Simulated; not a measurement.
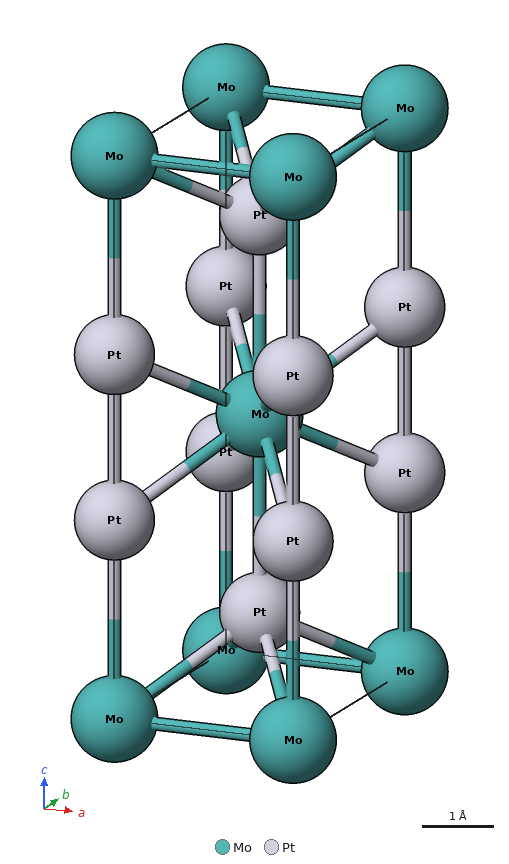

Ball-and-stick drawing of the structure, looking slightly off an axis. The conventional unit cell is outlined; an atom on or near a face, edge or corner is repeated at each equivalent position. Cell: a = 2.748 Å, b = 3.915 Å, c = 8.238 Å, α = 90.00°, β = 90.00°, γ = 90.00°.

Characterise what is shown.

The stoichiometry is MoPt$_{2}$. It belongs to space group Immm (No. 71) and has a body-centred orthorhombic lattice. Cell content 2 Mo, 4 Pt; Z = 2.

Origin of the cell: a structure as deposited in the Crystallography Open Database. Earlier steps of the study may have refined or changed the cell and positions. It was set up as input for a calculation with the program.

Cost: the run behind this (3 atoms in its input) lasted 2.6 s of wall time on one thread of Intel Xeon 6975P-C (Granite Rapids), with a peak memory of 0.25 GiB. The host was shared with other jobs. The program was a development build.
